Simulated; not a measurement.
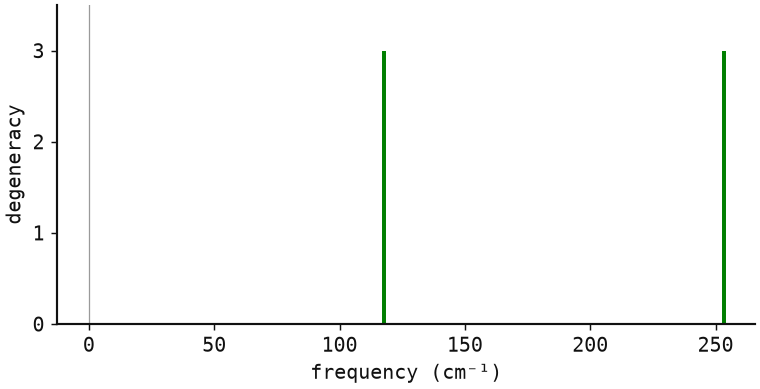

The figure shows the zone-centre optical phonon frequencies (the three acoustic modes are left out) for PbF₂, space group Fm-3m (No. 225).

The given structure:
```
CELL_PARAMETERS angstrom
0.00000 2.96118 2.96118
2.96118 0.00000 2.96118
2.96118 2.96118 0.00000
ATOMIC_POSITIONS crystal
Pb 0.00000 0.00000 0.00000
F 0.25000 0.25000 0.25000
F 0.75000 0.75000 0.75000
```

Computed with an electronic-structure code: harmonic phonon frequencies at the zone centre with atoms at rest in the given cell, without the long-range term of polar modes, the three translations left out, imaginary frequencies are negative; plane waves with PAW datasets, Γ-centred k mesh. Level: PBE with D3(BJ), no spin polarisation.

- wave cutoff: 420 eV
- k mesh: 8×8×8
- occupations: fixed
- volume relative to the relaxed cell: 0.98
- phonon method: linear response

This calculation gives: highest mode 253.2 cm⁻¹ and lowest optical mode 117.8 cm⁻¹.

Now the cell is expanded by 4.1 % in volume, to 18.02 Å³/atom. How do these quantities change?

The highest mode falls from 253.2 to 236.2 cm⁻¹ (−6.7 %) and the lowest optical mode falls from 117.8 to 93.5 cm⁻¹ (−21 %). The shift of the highest mode amounts to a Grüneisen parameter of 1.74.

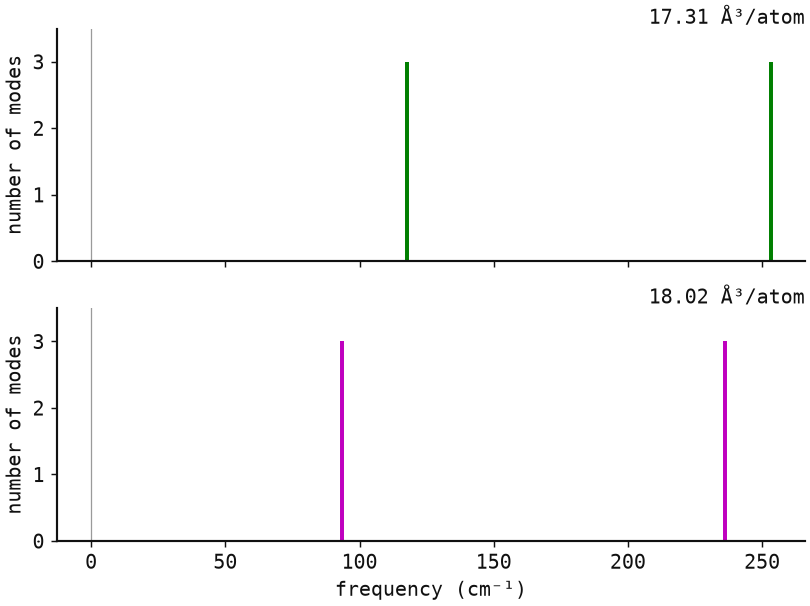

The two results together.

Of two timed runs behind this (PBE+D3(BJ) phonon), the shorter took 86 s of wall time and the longer 89 s, on one thread of Arm Neoverse N1. Launch command: `dft run input.yaml --threads 1 --pin off --max-ram 1228MiB --backend cpu --events-out ev --progress --plain --runs-dir out`. The hosts were shared, and the program was a development build.
